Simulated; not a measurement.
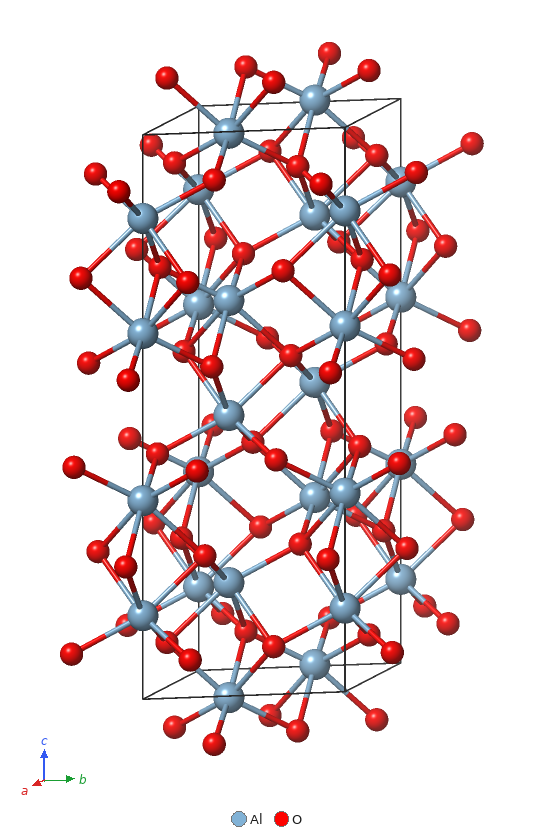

A ball-and-stick rendering, viewed slightly off an axis. The outline marks the conventional unit cell. Some atoms of the next cells are drawn as well.

Al₂O₃, corundum, space group R-3c (No. 167), a = 4.759 Å, b = 4.759 Å, c = 12.995 Å, α = 90.00°, β = 90.00°, γ = 120.00°. The structure was taken from a structure listed in the Materials Project. Earlier steps of the study, as a rule a relaxation of our own, may have changed the cell and positions, so they can lie some per cent off the listed ones. A calculation with the program used it as input.

This one geometry was computed with an electronic-structure code (DFT, plane waves, PAW) at four levels of theory: PBE, r2SCAN, HSE06 and PBE0. It was relaxed beforehand with r2SCAN.

### Which level gives the highest pressure at this volume, and what does that say about its equilibrium volume?

Highest: PBE (7.6 GPa), which points to the largest equilibrium volume. Lowest, with the smallest volume: HSE06 (-1.0 GPa) and PBE0 (-1.0 GPa). Levels within 0.5 GPa of each other can't be told apart.

### How does the band gap change with the level of theory?

PBE: a gap of 6.24 eV, direct; r2SCAN: a gap of 7.14 eV, direct; HSE06: a gap of 8.11 eV, direct; PBE0: a gap of 8.86 eV, direct.

### Collect the results in a table.

| level | cutoff (eV) | k-mesh of the run's cell | gap (eV) | pressure (GPa) |
| --- | --- | --- | --- | --- |
| PBE | 420 | 6×6×6 | 6.24 | 7.6 |
| r2SCAN | 500 | 6×6×6 | 7.14 | 0.0 |
| HSE06 | 420 | 4×4×4 | 8.11 | -1.0 |
| PBE0 | 420 | 4×4×4 | 8.86 | -1.0 |

Gaps are taken on the k-mesh, the band path or extra points of each run.

Wall-clock times with 10 atoms in the input: PBE band structure, 2.7 s; r2SCAN single point, 4.3 s; PBE0 single point, 44 s; HSE06 single point, 44 s. They ran on 4 threads of Arm Neoverse V2. Launch command: `dft run input.yaml --threads 4 --pin off --max-ram 6451MiB --backend cpu --events-out ev --progress --plain --runs-dir out`. Each time covers all that its run computed. The hosts were shared, so the times are rough. The program was a development build.
